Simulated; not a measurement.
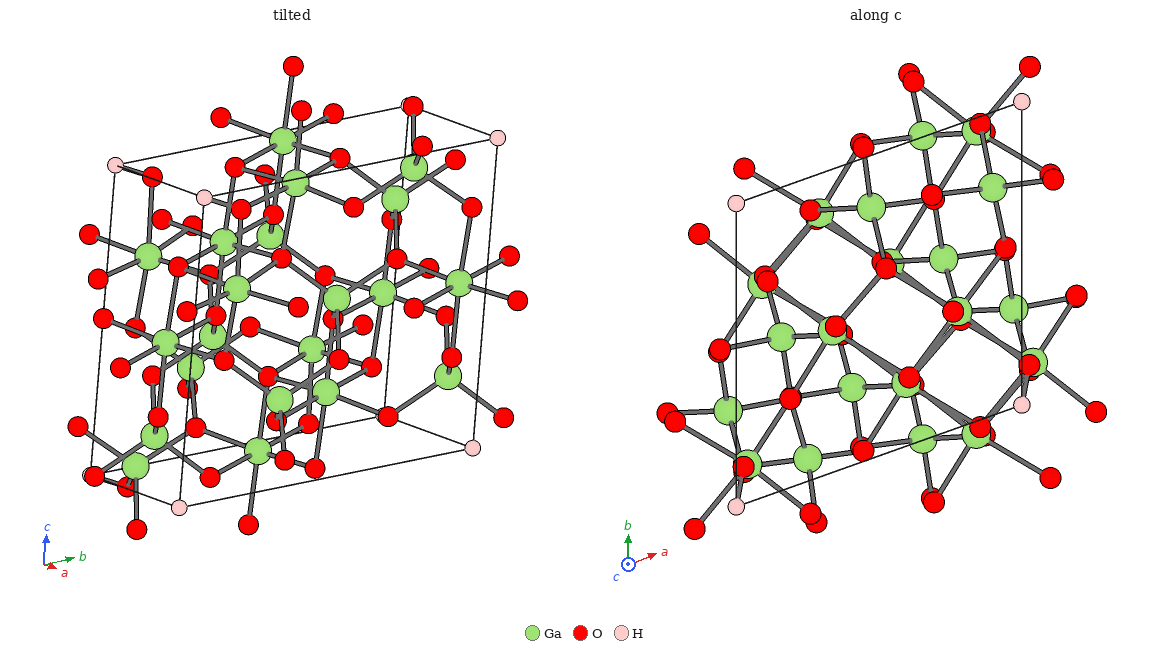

The figure gives a ball-and-stick picture of the atoms, viewed slightly off an axis and along the c axis. The frame is the simulation cell; atoms at its boundary are shown with their periodic copies. A few atoms beyond the faces are included.

Lattice parameters: a = 7.54 Å, b = 7.65 Å, c = 8.42 Å, α = 72.48°, β = 75.38°, γ = 67.31°.

Treated as bonds: Ga–O up to 2.37 Å, H–O up to 1.27 Å (cut-off distances).

The composition is Ga16HO24.

**To which atoms is each H bonded?**

Each H has one O at about 1.0 Å.

**Is the bonded network molecular, chain-like, layered or three-dimensional?**

The bonds build a three-dimensional framework.

The initial geometry was a structure listed in the Materials Project, repeated into a supercell with a point defect put in. The atoms were relaxed in a fixed cell with DFT PBEsol, scalar-relativistic, plane waves, PAW.

Time and hardware: the PBEsol relaxation behind this (41 atoms in its input) took 41 s of wall time on 4 threads of Intel Xeon 6975P-C (Granite Rapids), with a peak memory of 2.1 GiB. The host was shared, so the time is rough. The program was a development build.
